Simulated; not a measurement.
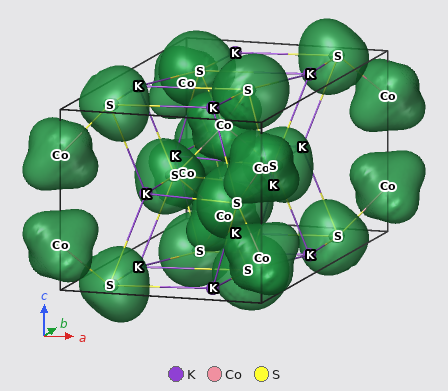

Figure 1: K₂CoS₂. Isosurfaces of the spin density (up minus down) at +0.015 (green) and −0.015 e/Å³ (red), seen slightly off an axis. Sticks mark near contacts.

Space group Ibam; a cell that goes back to a database of computed crystals (as listed there, or changed since), not necessarily the ambient phase; started from the database_72 prototype, which need not be the ambient phase; spin-polarised.

Computed with DFT PBE, scalar-relativistic, plane waves, PAW.

In a PAW calculation such maps are meaningful between the atoms, not at the nuclei.

```
K Co S
1.0
     6.83415    0.00000    0.00000
     0.00000   12.69353    0.00000
     0.00000    0.00000    5.92936
K Co S
8 4 8
Direct
  0.33368 0.14614 0.50000
  0.83368 0.64614 0.00000
  0.16632 0.35386 0.00000
  0.66632 0.85386 0.50000
  0.66632 0.14614 0.00000
  0.16632 0.64614 0.50000
  0.33368 0.85386 0.00000
  0.83368 0.35386 0.50000
  0.00000 0.00000 0.25000
  0.50000 0.50000 0.75000
  0.00000 0.00000 0.75000
  0.50000 0.50000 0.25000
  0.31786 0.59907 0.00000
  0.81786 0.09907 0.50000
  0.68214 0.40093 0.00000
  0.18214 0.90093 0.50000
  0.31786 0.40093 0.50000
  0.81786 0.90093 0.00000
  0.18214 0.09907 0.00000
  0.68214 0.59907 0.50000
```

> Which atoms carry the moments, and with what signs?

The largest spin moments sit on Co: +2.2 μB (×4) in one cell of 20 atoms, with smaller moments on other sites: S (up to +0.19 μB): parallel moments (a ferromagnetic arrangement) in this solution. The cell of the calculation (10 atoms) carries 6.0 μB of net spin moment.

Time and hardware: the PBE cell relaxation behind this (10 atoms in its input) needed 24 min on one thread of Intel Xeon Platinum 8375C (Ice Lake), with a peak memory of 2 GiB. The command was `dft run input.yaml --threads 1 --pin off --max-ram 2560MiB --backend cpu --events-out ev --progress --plain --runs-dir out`. The host was shared, so the time is rough. The program was a development build.
